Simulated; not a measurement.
**Single-point calculation of EuZn2As2 (part 1 of 2)**

The run: single-point calculation of EuZn2As2 (P-3m1, 10 atoms in the cell). Method and program: DFT PBE+U, scalar-relativistic, plane waves, PAW, Ueff = 6 eV on Eu f, spin-polarised.

The structure derives from a Materials Project entry. Figures and captions count atoms from 1; the log counts them from 0 in places.

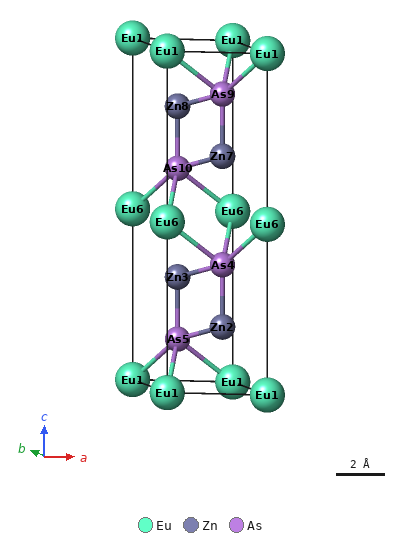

Figure 1. The structure as given in the input (ball-and-stick view of the cell of the calculation, seen slightly off an axis; atoms are numbered from 1 in the order of the input). Near neighbours in the crystal (not all of them lie inside the picture): Eu has 6 As at 3.12 Å; Zn has 4 As at 2.56 to 2.62 Å; As has 3 Eu at 3.12 Å and 4 Zn at 2.56 to 2.62 Å.

Summary

- outcome: converged
- space group (tolerance 0.01 Å): P-3m1 (164)
- electrons treated: 142
- free energy: −50239.7120 eV
- Fermi energy: 10.168 eV
- gap on the k-point mesh: 0.12 eV
- net moment of the cell: 0.00 μB
- integrated absolute moment: 14.38 μB
- pressure: 0.10 GPa
- largest force (length of the vector), held atoms and coordinates included: 0.029 eV/Å
- hardware: 4 threads of AMD EPYC (Zen 3), 189 GiB of memory available, shared host
- wall time: 28 s (CPU time 90 s)
- peak memory: 0.91 GiB

Notes

DFT+U on an f shell has many self-consistent states, and spin–orbit coupling is left out here.

The input
```yaml
crystal:
  lattice:
    - [4.2459962967, 0.0, 0.0]
    - [-2.1229981483, 3.6771406573, 0.0]
    - [0.0, 0.0, 14.4025002092]
  atoms:
    - { symbol: Eu, position: [0.0, 0.0, 0.0], spin: 7.0 }
    - { symbol: Zn, position: [0.6666666667, 0.3333333333, 0.1843673628] }
    - { symbol: Zn, position: [0.3333333333, 0.6666666667, 0.3156326371] }
    - { symbol: As, position: [0.6666666667, 0.3333333333, 0.3663033826] }
    - { symbol: As, position: [0.3333333333, 0.6666666667, 0.1336966174] }
    - { symbol: Eu, position: [0.0, 0.0, 0.5], spin: -7.0 }
    - { symbol: Zn, position: [0.6666666667, 0.3333333333, 0.6843673628] }
    - { symbol: Zn, position: [0.3333333333, 0.6666666667, 0.8156326372] }
    - { symbol: As, position: [0.6666666667, 0.3333333333, 0.8663033826] }
    - { symbol: As, position: [0.3333333333, 0.6666666667, 0.6336966174] }
basis:
  ecutwfc: 420
  ecutrho_ratio: 4
kpoints:
  mp_grid: { grid: [4, 4, 1] }
hamiltonian:
  xc: pbe
  hubbard: { sites: [{ species: Eu, l: f, u_eff: 6.0 }] }
  pseudopotentials: { kind: paw, frozen_core: stored }
scf:
  occupations: { method: gaussian, width: 0.05 }
output:
  forces: true
  stress: true
  eigenvalues: true
  populations: true
  hubbard: { sites: [{ species: Eu, l: f }] }
magnetization:
  spin_polarized: true
```

Launch command:
```bash
dft run input.yaml --threads 4 --pin off --max-ram 10240MiB --backend cpu --events-out ev --progress --plain --runs-dir out
```

Output
```
Eu: projections on atomic orbitals take those of the free atom [Kr 4d10] 4f7 5s2 5p6 5d0 6s2, of charge +0.00 (hamiltonian.pseudopotentials.projection_atoms); the dataset's partial waves leave at most 1.0e-3 of an orbital's norm unspanned inside its sphere
Zn: projections on atomic orbitals take those of the free atom [Ar] 3d10 4s2, of charge +0.00 (hamiltonian.pseudopotentials.projection_atoms); the dataset's partial waves leave at most 6.8e-7 of an orbital's norm unspanned inside its sphere
As: projections on atomic orbitals take those of the free atom [Ar] 3d10 4s2 4p3, of charge +0.00 (hamiltonian.pseudopotentials.projection_atoms); the dataset's partial waves leave at most 1.7e-6 of an orbital's norm unspanned inside its sphere
Engine: dft, x86_64-unknown-linux-gnu
Pseudopotentials: kind: paw
Pseudopotential: Eu, paw, valence charge 17, recommended cutoff 420 eV (normal), Eu.paw
Pseudopotential: Zn, paw, valence charge 12, recommended cutoff 420 eV (normal), Zn.paw
Pseudopotential: As, paw, valence charge 15, recommended cutoff 420 eV (normal), As.paw
Functional definition: PBE
  parameter kappa = 0.804
  parameter beta = 0.06672455060314922
  exchange = pbe_x(kappa = kappa, mu = beta*pi^2/3)
  correlation = pbe_c(beta = beta)
Crystal: 10 atoms, lattice volume = 224.868 Å³
Basis set: ecut = 420 eV, 4387 PW (Γ), exchange–correlation on 60×60×200 points (8 copies of the dense FFT grid, shifted against one another)
Bands: 94, of which v1, the nominal top of the filled ones, is band 71 counted from 1 (70 counted from 0)
Symmetry: 12 space group operations
Space group: P-3m1 (ITA 164), of the structure as read, at distance tolerance 6.1e-5 Å
Magnetic group: BNS 164.90 (UNI 1320), of the structure as read, at distance tolerance 6.1e-5 Å
k-points: 4 of 16
Non-local potential: Eu, projectors of the file, l = 0: 3, l = 1: 2, l = 2: 2, l = 3: 3
Non-local potential: Zn, projectors of the file, l = 0: 2, l = 1: 2, l = 2: 3, l = 3: 1
Non-local potential: As, projectors of the file, l = 0: 2, l = 1: 2, l = 2: 3, l = 3: 1
PAW form: soft (Blöchl's): semilocal exchange-correlation on the pseudo side does not see the compensation charge
PAW one-centre angular grid: Eu, 590 points (default); XC on 64 Gauss nodes
PAW one-centre angular grid: Zn, 590 points (default); XC on 64 Gauss nodes
PAW one-centre angular grid: As, 590 points (default); XC on 64 Gauss nodes
Initial density: superposition of atomic densities (chi_scale 0.1, normalization cell, long waves kept (reshape's long-wave potential 0.13 eV rms))
Starting magnetic order: antiferromagnet; a translation exchanges its spin sublattices: spin-degenerate at every k-point
Initial wavefunctions: pseudopotential atomic-orbital guess
Functional: x = pbe(κ = 0.804, μ = 0.2195149727645171), c = pbe(β = 0.06672455060314922)
SCF iter   1: F=—  HF=-50236.337184 eV  |F-HF|=—  |Δ(HF+E_count)|=         —  Δρ=3.49e-2 (↑3.49e-2 ↓3.49e-2)  dr2=5.61e0  dr2_m=1.12e0  M=0.000 μB ∫|m|=14.328 μB  β_m=0.30  ethr=3.10e-3  ⟨swp⟩=6.0  Hψ=3066  notcnv=0  defer=3
preconditioner: auto → Resta (q_TF=auto, 2.527 Å⁻¹)  ε∞=5.5  [insulator: Δε(μ)=0.307 eV  Ē_g=11.567 eV  σ=0.050 eV  W_gap=0.51  n_scr=64 (ndim 8)  ℏωp=24.5 eV  f_vac=0.013  D(μ)=5.58/eV (n_scr^D=38)  ε∞_Penn≈5.5]
spin=Collinear: Resta preconditioning applied to the charge; magnetization (m = ρ↑ − ρ↓) channel mixes plain (no charge-response kernel on spin).
SCF iter   2: F=—  HF=-50238.098721 eV  |F-HF|=—  |Δ(HF+E_count)|=    1.76e0  Δρ=1.78e-2 (↑1.78e-2 ↓1.78e-2)  dr2=9.30e-1  dr2_m=3.77e-1  M=-0.000 μB ∫|m|=14.132 μB  β_m=0.37  ethr=3.10e-3  ⟨swp⟩=2.8  Hψ=1504  notcnv=0
SCF iter   3: F=—  HF=-50238.314511 eV  |F-HF|=—  |Δ(HF+E_count)|=   2.16e-1  Δρ=1.69e-2 (↑1.69e-2 ↓1.69e-2)  dr2=1.48e0  dr2_m=2.41e-1  M=-0.000 μB ∫|m|=14.320 μB  β_m=0.39  ethr=6.55e-4  ⟨swp⟩=2.9  Hψ=963  notcnv=0  defer=2
SCF iter   4: F=—  HF=-50239.609383 eV  |F-HF|=—  |Δ(HF+E_count)|=    1.29e0  Δρ=4.98e-3 (↑4.97e-3 ↓4.98e-3)  dr2=1.81e-1  dr2_m=1.65e-2  M=0.000 μB ∫|m|=14.394 μB  β_m=0.60  ethr=6.55e-4  ⟨swp⟩=4.8  Hψ=2510  notcnv=0
SCF iter   5: F=—  HF=-50239.707398 eV  |F-HF|=—  |Δ(HF+E_count)|=   9.80e-2  Δρ=1.93e-3 (↑1.92e-3 ↓1.93e-3)  dr2=2.95e-2  dr2_m=1.11e-3  M=-0.000 μB ∫|m|=14.392 μB  β_m=0.56  ethr=1.28e-4  ⟨swp⟩=4.0  Hψ=1766  notcnv=0
SCF iter   6: F=—  HF=-50239.707850 eV  |F-HF|=—  |Δ(HF+E_count)|=   4.52e-4  Δρ=8.40e-4 (↑8.40e-4 ↓8.40e-4)  dr2=9.89e-3  dr2_m=9.31e-5  M=-0.000 μB ∫|m|=14.383 μB  β_m=0.78  ethr=2.08e-5  ⟨swp⟩=2.5  Hψ=1256  notcnv=0
SCF iter   7: F=—  HF=-50239.711593 eV  |F-HF|=—  |Δ(HF+E_count)|=   3.74e-3  Δρ=5.77e-4 (↑5.74e-4 ↓5.77e-4)  dr2=2.15e-3  dr2_m=1.29e-4  M=0.000 μB ∫|m|=14.379 μB  β_m=0.68  ethr=6.97e-6  ⟨swp⟩=3.0  Hψ=1512  notcnv=0
SCF iter   8: F=—  HF=-50239.711569 eV  |F-HF|=—  |Δ(HF+E_count)|=   2.43e-5  Δρ=4.81e-4 (↑4.81e-4 ↓4.80e-4)  dr2=1.05e-3  dr2_m=1.91e-4  M=-0.000 μB ∫|m|=14.376 μB  β_m=0.82  ethr=1.51e-6  ⟨swp⟩=2.0  Hψ=1344  notcnv=0
SCF iter   9: F=—  HF=-50239.711827 eV  |F-HF|=—  |Δ(HF+E_count)|=   2.58e-4  Δρ=2.21e-4 (↑2.17e-4 ↓2.21e-4)  dr2=2.55e-4  dr2_m=4.57e-5  M=0.000 μB ∫|m|=14.377 μB  β_m=0.78  ethr=7.36e-7  ⟨swp⟩=2.0  Hψ=1391  notcnv=0
SCF iter  10: F=—  HF=-50239.711955 eV  |F-HF|=—  |Δ(HF+E_count)|=   1.28e-4  Δρ=1.58e-4 (↑1.58e-4 ↓1.56e-4)  dr2=1.23e-4  dr2_m=2.44e-5  M=-0.000 μB ∫|m|=14.378 μB  β_m=0.83  ethr=1.79e-7  ⟨swp⟩=2.0  Hψ=1273  notcnv=0
Initial density: handed on by an earlier stage of this run
iter 1 solved again at ethr=1.20e-7 eV; its pass at ethr=7.04e-7 eV (dr2=1.71e-4 eV) is discarded
SCF iter   1: F=—  HF=-50239.711963 eV  |F-HF|=—  |Δ(HF+E_count)|=         —  Δρ=1.83e-4 (↑1.83e-4 ↓1.82e-4)  dr2=1.65e-4  dr2_m=3.33e-5  M=-0.000 μB ∫|m|=14.377 μB  ethr=1.20e-7  ⟨swp⟩=2.6  Hψ=5830  notcnv=0
iteration 1: the SCF starts in the orbital order of the open f shells that the search before it chose, by its bands or by converging an SCF in each of two, with that order's moments; no other order was found more than 0.2 meV higher (one found slightly lower counts as degenerate)
preconditioner: auto → Resta (q_TF=auto, 2.527 Å⁻¹)  ε∞=5.5  [insulator: Δε(μ)=0.117 eV  Ē_g=11.554 eV  σ=0.050 eV  W_gap=0.90  n_scr=64 (ndim 8)  ℏωp=24.5 eV  f_vac=0.031  D(μ)=1.00/eV (n_scr^D=4)  ε∞_Penn≈5.5]
spin=Collinear: Resta preconditioning applied to the charge; magnetization (m = ρ↑ − ρ↓) channel mixes plain (no charge-response kernel on spin).
SCF iter   2: F=—  HF=-50239.712270 eV  |F-HF|=—  |Δ(HF+E_count)|=   3.07e-4  Δρ=3.25e-4 (↑3.25e-4 ↓3.22e-4)  dr2=9.61e-4  dr2_m=7.18e-5  M=0.000 μB ∫|m|=14.381 μB  β_m=0.30  ethr=1.16e-7  ⟨swp⟩=3.0  Hψ=1556  notcnv=0
SCF iter   3: F=—  HF=-50239.712011 eV  |F-HF|=—  |Δ(HF+E_count)|=   2.59e-4  Δρ=8.20e-5 (↑8.20e-5 ↓8.16e-5)  dr2=1.49e-4  dr2_m=1.45e-6  M=0.000 μB ∫|m|=14.380 μB  β_m=0.34  ethr=1.16e-7  ⟨swp⟩=2.0  Hψ=1366  notcnv=0
SCF iter   4: F=—  HF=-50239.711981 eV  |F-HF|=—  |Δ(HF+E_count)|=   2.94e-5  Δρ=2.63e-5 (↑2.62e-5 ↓2.63e-5)  dr2=2.17e-5  dr2_m=3.96e-7  M=0.000 μB ∫|m|=14.379 μB  β_m=0.56  ethr=1.05e-7  ⟨swp⟩=2.0  Hψ=848  notcnv=0
SCF iter   5: F=—  HF=-50239.711974 eV  |F-HF|=—  |Δ(HF+E_count)|=   6.81e-6  Δρ=1.18e-5 (↑1.18e-5 ↓1.16e-5)  dr2=7.76e-7  dr2_m=1.01e-7  M=-0.000 μB ∫|m|=14.379 μB  β_m=0.66  ethr=1.53e-8  ⟨swp⟩=2.0  Hψ=1320  notcnv=0
SCF iter   6: F=—  HF=-50239.711975 eV  |F-HF|=—  |Δ(HF+E_count)|=   1.48e-7  Δρ=8.02e-6 (↑7.95e-6 ↓8.02e-6)  dr2=2.87e-7  dr2_m=3.85e-8  M=0.000 μB ∫|m|=14.379 μB  β_m=0.71  ethr=5.47e-10  ⟨swp⟩=2.0  Hψ=1320  notcnv=0
SCF iter   7: F=-50239.711975 eV  HF=-50239.711975 eV  |F-HF|=2.29e-9  |Δ(HF+E_count)|=   3.38e-9  Δρ=1.45e-6 (↑1.45e-6 ↓1.45e-6)  dr2=1.76e-8  dr2_m=7.38e-10  M=-0.000 μB ∫|m|=14.379 μB  ethr=7.04e-11  ⟨swp⟩=4.9  Hψ=3598  notcnv=0
SCF 1 converged in 7 iterations: F = -50239.711975 eV  dr2 = 1.76e-8
  greatest PAW one-centre occupation: 1.000 electrons in one spin orbital (limit 2), on the Eu atom at site 5 (counted from 0), in its partial waves of l = 0
SCF converged after 17 iterations (10 of them in the search for the orbital order of the open f shells)
Magnetization: -0.0000 μB (71.0000 up, 71.0000 down)
Absolute magnetization: 14.3793 μB (∫|ρ↑−ρ↓|, with the PAW one-centre terms)
Spin contamination: 7.0278 ħ² per cell (⟨S²⟩ above its minimum at these occupations)
Per-site moments (μB) at R_I (Å): [(6.902820462610646, 1.285868934135722), (-0.003837399479669859, 1.0550715967234015), (0.0038374014749090707, 1.055071596808157), (0.014056038159182965, 1.055071596808157), (-0.014056036250752498, 1.0550715967234015), (-6.902820529708832, 1.2858689341357221), (0.003837401474909168, 1.055071596808157), (-0.003837399479669728, 1.0550715967234012), (-0.014056036250752189, 1.0550715967234012), (0.014056038159182941, 1.055071596808157)]
Free energy (F): -50239.711975 eV
Harris-Foulkes:  -50239.711975 eV  (|F-HF|=2.29e-9)
Internal energy: -50239.710715 eV  (E = F + TS)
E sigma→0 (E₀):  -50239.711345 eV
Entropy (-TS):   -0.001259 eV (-0.126 meV/atom)
Fermi energy:    10.168250 eV
--- Per-component energies (eV) ---
  E_band       = -820.074004
  E_kinetic    = 1640.023413
  E_local      = -17840.588107  (includes V_loc(G=0)·N_el)
  E_nonlocal   = 731.285909
  E_hartree    = 8367.924267
  E_xc         = -1220.229826
  E_vxc        = -931.142642  (∫ρ·V_xc dr)
  E_hubbard    = 0.231936  (on-site DFT+U / exact-exchange correction)
  E_vhub       = -41.460332  (the Hubbard potential's part of the band-sum identity)
  E_paw        = -27435.436196  (= ΣΔE_a)
  E_vpaw       = -1114.031869  (= ΣTr[D̂ρ^β])
  E_aug_tail   = -0.001328  (compensation charges beyond the density's cutoff)
  E_ewald      = -14482.920783
  E_smearing   = -0.001259  (= −TS)
  E_closure    = -0.000000  (closes the sum)
  Σ components = -50239.711975   (vs F -50239.711975, Δ=0.00e0)
```
